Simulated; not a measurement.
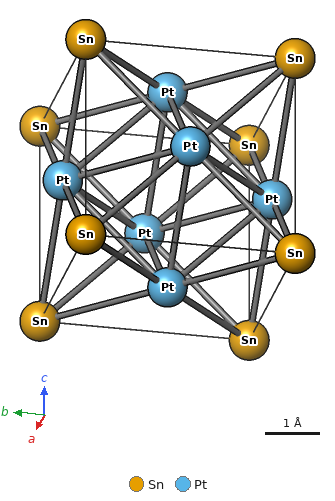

Phonons of solid SnPt3, space group Pm-3m (No. 221), at the zone centre. The picture is a ball-and-stick view of the cell of the calculation, seen from a free direction.

All numbers below come from DFT LDA, scalar-relativistic, plane waves, PAW.

The input:
```yaml
crystal:
  lattice:
    - [3.980378862, 0.0, 0.0]
    - [0.0, 3.980378862, 0.0]
    - [0.0, 0.0, 3.980378862]
  atoms:
    - { symbol: Sn, position: [0.0, 0.0, 0.0] }
    - { symbol: Pt, position: [0.0, 0.5, 0.5] }
    - { symbol: Pt, position: [0.5, 0.0, 0.5] }
    - { symbol: Pt, position: [0.5, 0.5, 0.0] }
basis:
  ecutwfc: 420
kpoints:
  mp_grid: { grid: [10, 10, 10] }
hamiltonian:
  xc: lda
scf:
  occupations: { method: fermi_dirac, width: 0.15 }
output:
  eigenvalues: true
phonons:
  method: dfpt
  eigenvectors: true
```

Run as
```bash
dft run input.yaml --threads 1 --pin off --max-ram 3072MiB --backend cpu --events-out ev --progress --plain --runs-dir out
```

The frequencies depend somewhat on the k-mesh and the smearing.

### Which optical modes does it have, at what frequencies, and is it stable there?

The calculation's cell holds 4 atoms, so there are 9 optical modes, in 3 levels. The optical modes span T₂u + 2T₁u. No level is unstable.

| level | symmetry | frequency (cm⁻¹) | activity |
| --- | --- | --- | --- |
| 1 | T₂u | 92 | silent |
| 2 | T₁u | 106 | infrared-active |
| 3 | T₁u | 180 | infrared-active |

The crystal is a metal, so free carriers screen the infrared response.

The modes drawn as arrows (one member of each degenerate set):

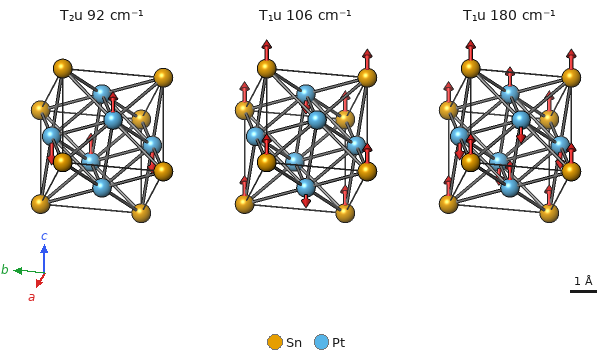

Time and hardware: a run of the LDA phonon calculation behind this took 2.9 min on one thread of Intel Xeon Platinum 8259CL (Skylake/Cascade Lake), with a peak memory of 1.8 GiB. The host was shared, so the time is rough. The program was a development build.
